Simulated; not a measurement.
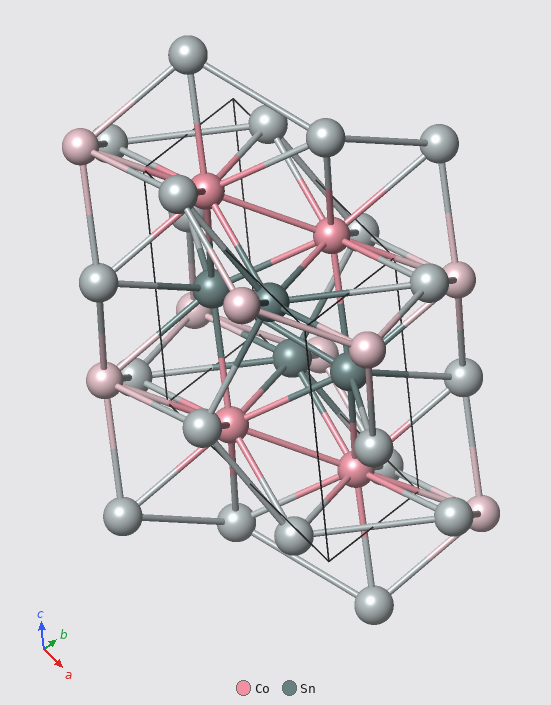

The image is a ball-and-stick drawing of a crystal, viewed slightly off an axis. The frame is the simulation cell; atoms at its boundary are shown with their periodic copies. Every bond is drawn to its end, so some atoms lie outside the box, in fainter colours.

```
CELL_PARAMETERS angstrom
-3.19027 3.19027 2.74108
3.19027 -3.19027 2.74108
3.19027 3.19027 -2.74108
ATOMIC_POSITIONS crystal
Co 0.25000 0.25000 0.00000
Co 0.75000 0.75000 0.00000
Sn 0.66616 0.16616 0.83232
Sn 0.16616 0.33384 0.50000
Sn 0.33384 0.83384 0.16768
Sn 0.83384 0.66616 0.50000
```

The calculation used DFT LDA, scalar-relativistic, plane waves, PAW, with E_cut = 420 eV, k-point mesh 8×8×8, Gaussian smearing of 0.1 eV, no spin polarisation (a spin-restricted run, not always the ground state).

### Give the Bader charge of each element.

Co -0.38 e; Sn +0.19 e.

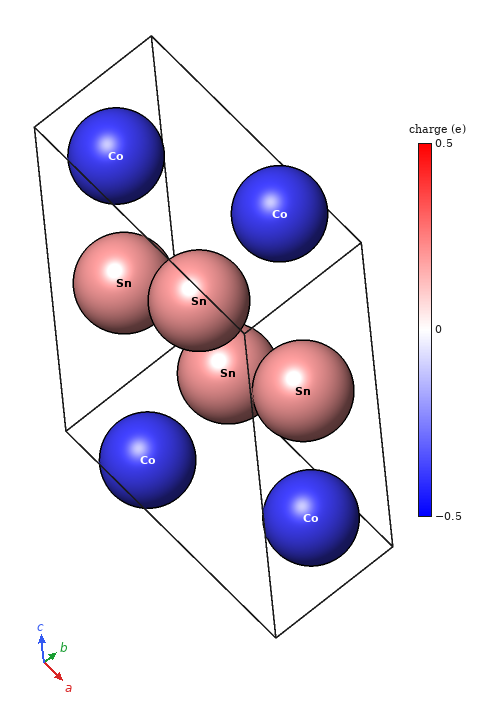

The atoms coloured by those charges.

Starting structure: a structure as deposited in the Crystallography Open Database. Earlier steps of the study may have refined or changed the cell and positions. An electronic-structure calculation with the program was run on it.

At this level of theory the run's own cell isn't at rest (stretched, at -8 GPa), so its distances can differ from those at equilibrium, the more so the softer the solid.

Run time: the LDA single point behind this (6 atoms in its input) took 68 s (wall time) on one thread of Intel Xeon 6975P-C (Granite Rapids), with a peak memory of 0.84 GiB. Command: `dft run input.yaml --threads 1 --pin off --max-ram 2560MiB --backend cpu --events-out ev --progress --plain --runs-dir out`. The host was shared with other jobs. The program was a development build.
